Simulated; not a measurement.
# Al: one change and its effect

System: Al (P6₃/mmc, 2 atoms in the cell).
Method of run 1: DFT PBEsol, scalar-relativistic, plane waves, PAW, no spin polarisation.

The structure derives from a Materials Project entry. Text and figures count atoms from 1; the logs count them from 0 in places.

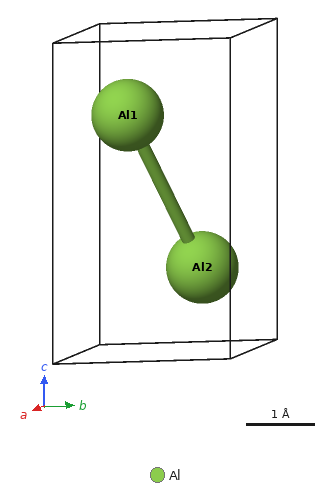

The input geometry (ball-and-stick view of the cell of the calculation, seen slightly off an axis; atoms are numbered from 1 in the order of the input). An atom can appear more than once, as a periodic image. Near neighbours in the periodic cell (some may lie outside the picture): Al has 12 Al at 2.71 to 2.84 Å.

## Input, run 1
```yaml
crystal:
  lattice:
    - [2.7075666717, 0.0, 0.0]
    - [-1.3537833358, 2.3448215201, 0.0]
    - [0.0, 0.0, 4.7532491867]
  atoms:
    - { symbol: Al, position: [0.6666666667, 0.3333333333, 0.75] }
    - { symbol: Al, position: [0.3333333333, 0.6666666667, 0.25] }
basis:
  ecutwfc: 420
kpoints:
  mp_grid: { grid: [24, 24, 14] }
hamiltonian:
  xc: pbesol
scf:
  occupations: { method: gaussian, width: 0.15 }
output:
  forces: true
  stress: true
  eigenvalues: true
```

Launched with:
```bash
dft run input.yaml --threads 2 --pin off --max-ram 5120MiB --backend cpu --events-out ev --progress --plain --runs-dir out
```

Hardware: 2 threads of AMD EPYC (Zen 3), 189 GiB of memory available, shared host.

## Output, shortened to warnings, some set-up lines, iterations and results (run 1)
```
Basis set: ecut = 420 eV, 597 PW (Γ), exchange–correlation on 40×40×64 points (8 copies of the dense FFT grid, shifted against one another)
Symmetry: 24 space group operations
k-points: 488 of 8064
Initial density: superposition of atomic densities (neutral atoms: chi_scale 0, normalization atom), corrected by the library's trained network
[...]
SCF iter   1: F=—  HF=-1048.957469 eV  |F-HF|=—  |Δ(HF+E_count)|=         —  Δρ=2.28e-3  dr2=1.67e-3  ethr=1.77e-3  ⟨swp⟩=5.2  Hψ=27408  notcnv=0
SCF iter   2: F=—  HF=-1048.957209 eV  |F-HF|=—  |Δ(HF+E_count)|=   2.61e-4  Δρ=1.39e-3  dr2=6.40e-4  ethr=2.78e-5  ⟨swp⟩=1.0  Hψ=7349  notcnv=0
SCF iter   3: F=—  HF=-1048.956994 eV  |F-HF|=—  |Δ(HF+E_count)|=   2.15e-4  Δρ=5.85e-5  dr2=7.00e-7  ethr=1.07e-5  ⟨swp⟩=1.7  Hψ=4098  notcnv=0
SCF iter   4: F=—  HF=-1048.956948 eV  |F-HF|=—  |Δ(HF+E_count)|=   4.60e-5  Δρ=1.49e-5  dr2=2.39e-8  ethr=1.17e-8  ⟨swp⟩=2.2  Hψ=4818  notcnv=0
SCF iter   5: F=-1048.956948 eV  HF=-1048.956948 eV  |F-HF|=3.87e-11  |Δ(HF+E_count)|=   1.56e-8  Δρ=1.22e-6  dr2=2.12e-10  ethr=3.99e-10  ⟨swp⟩=2.0  Hψ=4736  notcnv=0
SCF iter   6: F=-1048.956948 eV  HF=-1048.956948 eV  |F-HF|=4.55e-13  |Δ(HF+E_count)|=  5.21e-11  Δρ=1.59e-7  dr2=4.71e-12  ethr=3.53e-12  ⟨swp⟩=1.6  Hψ=10657  notcnv=0
SCF 1 converged in 6 iterations: F = -1048.956948 eV  dr2 = 4.71e-12
SCF converged after 6 iterations
Free energy (F): -1048.956948 eV
Harris-Foulkes:  -1048.956948 eV  (|F-HF|=4.55e-13)
Internal energy: -1048.948185 eV  (E = F + TS)
E sigma→0 (E₀):  -1048.952567 eV
Entropy (-TS):   -0.008763 eV (-4.381 meV/atom)
Fermi energy:    8.823333 eV
--- Per-component energies (eV) ---
  E_band       = 25.025284
  E_kinetic    = 48.535057
  E_local      = 22.055274  (includes V_loc(G=0)·N_el)
  E_nonlocal   = 21.334162
  E_hartree    = 0.268680
  E_xc         = -80.050148
  E_vxc        = -59.889384  (∫ρ·V_xc dr)
  E_paw        = -909.773103  (= ΣΔE_a)
  E_vpaw       = -7.547180  (= ΣTr[D̂ρ^β])
  E_aug_tail   = -0.000005  (compensation charges beyond the density's cutoff)
  E_ewald      = -151.356381
  E_core_change = 0.038278  (= ΣΔE_core)
  E_smearing   = -0.008763  (= −TS)
  E_closure    = 0.000000  (closes the sum)
  Σ components = -1048.956948   (vs F -1048.956948, Δ=0.00e0)
--- Forces (eV/Å), atoms counted from 1 ---
  atom   1  Al    -0.00000000     0.00000000     0.00000000
  atom   2  Al     0.00000000    -0.00000000     0.00000000
  max |Σ_I F_I| component: 1.16e-18 eV/Å
--- Stress (GPa, compression-positive) ---
       10.280534      -0.000000       0.000000
       -0.000000      10.280534       0.000000
        0.000000       0.000000       3.342475
  P = ⅓ Tr σ = 7.9678 GPa (79.678 kbar)
```

For run 2 the input was changed thus:
```diff
+  mixing: { algorithm: anderson, beta: 1.0, ndim: 1, preconditioner: none }
+  max_iter: 80
```

How does run 2 compare with run 1?

Both reach the same energy, so the change doesn't alter the result. The SCF takes 5 iterations against 6. On the same kind of shared host run 2 took about 0.68 times as long.

## Output, shortened to warnings, some set-up lines, iterations and results (run 2)
```
Basis set: ecut = 420 eV, 597 PW (Γ), exchange–correlation on 40×40×64 points (8 copies of the dense FFT grid, shifted against one another)
Symmetry: 24 space group operations
k-points: 488 of 8064
Initial density: superposition of atomic densities (neutral atoms: chi_scale 0, normalization atom), corrected by the library's trained network
[...]
SCF iter   1: F=—  HF=-1048.957469 eV  |F-HF|=—  |Δ(HF+E_count)|=         —  Δρ=2.28e-3  dr2=1.67e-3  ethr=1.77e-3  ⟨swp⟩=5.2  Hψ=27408  notcnv=0
SCF iter   2: F=—  HF=-1048.957020 eV  |F-HF|=—  |Δ(HF+E_count)|=   4.49e-4  Δρ=4.32e-4  dr2=6.97e-5  ethr=2.78e-5  ⟨swp⟩=1.7  Hψ=8026  notcnv=0
SCF iter   3: F=—  HF=-1048.956949 eV  |F-HF|=—  |Δ(HF+E_count)|=   7.04e-5  Δρ=1.00e-4  dr2=3.78e-6  ethr=1.16e-6  ⟨swp⟩=2.0  Hψ=4793  notcnv=0
SCF iter   4: F=—  HF=-1048.956948 eV  |F-HF|=—  |Δ(HF+E_count)|=   1.29e-6  Δρ=2.48e-5  dr2=2.34e-7  ethr=6.30e-8  ⟨swp⟩=2.0  Hψ=4785  notcnv=0
SCF iter   5: F=-1048.956948 eV  HF=-1048.956948 eV  |F-HF|=7.59e-9  |Δ(HF+E_count)|=   7.91e-8  Δρ=6.54e-6  dr2=1.64e-8  ethr=1.67e-9  ⟨swp⟩=4.9  Hψ=13068  notcnv=0
SCF 1 converged in 5 iterations: F = -1048.956948 eV  dr2 = 1.64e-8
SCF converged after 5 iterations
Stability not checked: this state was not tested for a lower state beside it, because the mixer in use, unlike msr1, does not test its closes by its own steps (another_mixer; see scf.mixing.algorithm and scf.lower_state_search)
Free energy (F): -1048.956948 eV
Harris-Foulkes:  -1048.956948 eV  (|F-HF|=7.59e-9)
Internal energy: -1048.948185 eV  (E = F + TS)
E sigma→0 (E₀):  -1048.952567 eV
Entropy (-TS):   -0.008763 eV (-4.381 meV/atom)
Fermi energy:    8.823335 eV
--- Per-component energies (eV) ---
  E_band       = 25.025294
  E_kinetic    = 48.535046
  E_local      = 22.055291  (includes V_loc(G=0)·N_el)
  E_nonlocal   = 21.334156
  E_hartree    = 0.268675
  E_xc         = -80.050146
  E_vxc        = -59.889380  (∫ρ·V_xc dr)
  E_paw        = -909.773100  (= ΣΔE_a)
  E_vpaw       = -7.547177  (= ΣTr[D̂ρ^β])
  E_aug_tail   = -0.000005  (compensation charges beyond the density's cutoff)
  E_ewald      = -151.356381
  E_core_change = 0.038278  (= ΣΔE_core)
  E_smearing   = -0.008763  (= −TS)
  E_closure    = -0.000000  (closes the sum)
  Σ components = -1048.956948   (vs F -1048.956948, Δ=0.00e0)
--- Forces (eV/Å), atoms counted from 1 ---
  atom   1  Al    -0.00000000     0.00000000     0.00000000
  atom   2  Al     0.00000000    -0.00000000     0.00000000
  max |Σ_I F_I| component: 2.31e-18 eV/Å
--- Stress (GPa, compression-positive) ---
       10.280870      -0.000000       0.000000
       -0.000000      10.280870       0.000000
        0.000000       0.000000       3.341775
  P = ⅓ Tr σ = 7.9678 GPa (79.678 kbar)
```

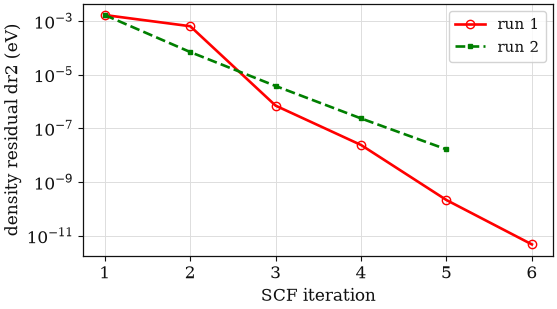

Convergence of the two runs: density residual dr2 against the SCF iteration. Run 1 takes 6 iterations in all, and run 2 takes 5.

## The two runs side by side

| quantity | run 1 | run 2 |
| --- | --- | --- |
| outcome | converged | converged |
| free energy per atom (eV) | −524.4785 | −524.4785 |
| energy per atom, smearing taken to zero (eV) | −524.4763 | −524.4763 |
| gap on the mesh (eV) | 0.00 | 0.00 |
| pressure (GPa) | 7.97 | 7.97 |
| largest force (eV/Å) | 0.000 | 0.000 |
| SCF iterations | 6 | 5 |
| irreducible k-points | 488 | 488 |
| plane waves at Γ | 597 | 597 |
| wall time (shared host) | 8 s | 5.4 s |

For run 2: A setting was made wrong on purpose: mixing far too strong (`scf.mixing`). It hardly changed the energy here: the run converged to that of the sound run within 1 meV per atom.
